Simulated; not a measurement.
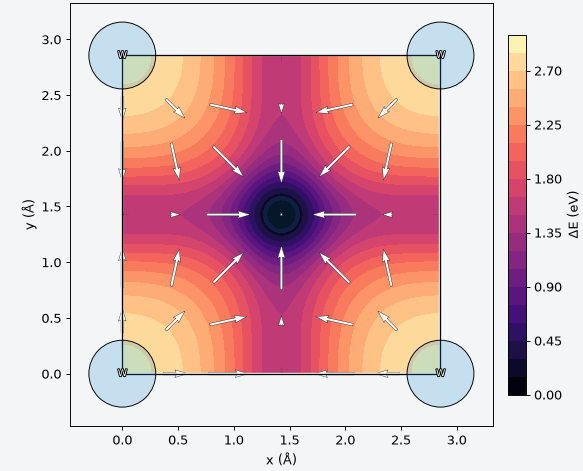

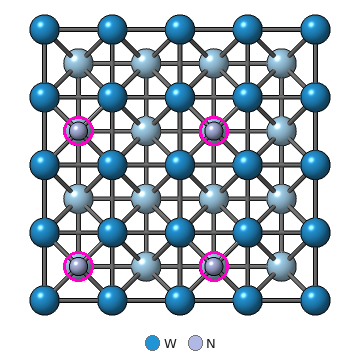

Energy landscape of N on a W(100) slab cut from the Fm-3m phase, its upper half relaxed before the scan (12 atoms of substrate and one adsorbate in a 2 × 2 cell). N is moved over the surface cell; relaxed at each place: the height of the adsorbate's atoms; substrate rigid; the origin of the map has the adsorbate above W9. Places are given modulo a cell vector. The map is drawn in real space over the plane of the surface. The scan uses a 6 × 6 grid; 10 points were computed and 26 follow by symmetry. Places are given in fractions of the 1 × 1 surface cell. All energies are given in eV relative to the lowest grid point. The calculation used DFT PBE, scalar-relativistic, plane waves, PAW. Settings: cutoff 420 eV, k-mesh 5×5×1, gaussian smearing 0.1 eV, no spin polarisation.

Drawn: filled contours, arrows along the force (downhill), their lengths compressed, labelled circles for the atoms of the top layer and small ones for the second layer, the outline of one cell of the plane. Between grid points the surface is interpolated. The second picture is the structure at the lowest point; rings mark the moved atoms.

Question: Summarise what can be read from the map.

Answer: The lowest grid point is at a fourfold hollow over a second-layer W atom, (3/6, 3/6) of the cell vectors. The highest grid point, the top site over a surface W atom, (0/6, 0/6) of the cell vectors, lies 2.89 eV above the lowest. On the interpolated surface the easiest way out of the lowest well to its copy in the next cell or period passes a barrier of about 1.5 eV. At the lowest point the adsorbate has 4 W at 2.06 Å as nearest neighbours, at the highest 1 W at 1.75 Å. Its relaxed height above the top atom is 0.42 Å at the lowest and 1.75 Å at the highest point.

The values on the grid:

```tsv
second ↓, first →	0/6	1/6	2/6	3/6	4/6	5/6
5/6	2.75	2.62	2.13	1.51	2.13	2.62
4/6	2.20	2.13	1.75	1.07	1.75	2.13
3/6	1.50	1.51	1.07	0.00	1.07	1.51
2/6	2.20	2.13	1.75	1.07	1.75	2.13
1/6	2.75	2.62	2.13	1.51	2.13	2.62
0/6	2.89	2.75	2.20	1.50	2.20	2.75
```

Each point was launched as `dft run input.yaml --threads 4 --pin off --max-ram 12288MiB --backend cpu --events-out ev --progress --plain --runs-dir out`. Time for the 10 points that were run: 9.7 min on 4 threads of Arm Neoverse V2, on a shared host.

PAW datasets: the set soft_1.
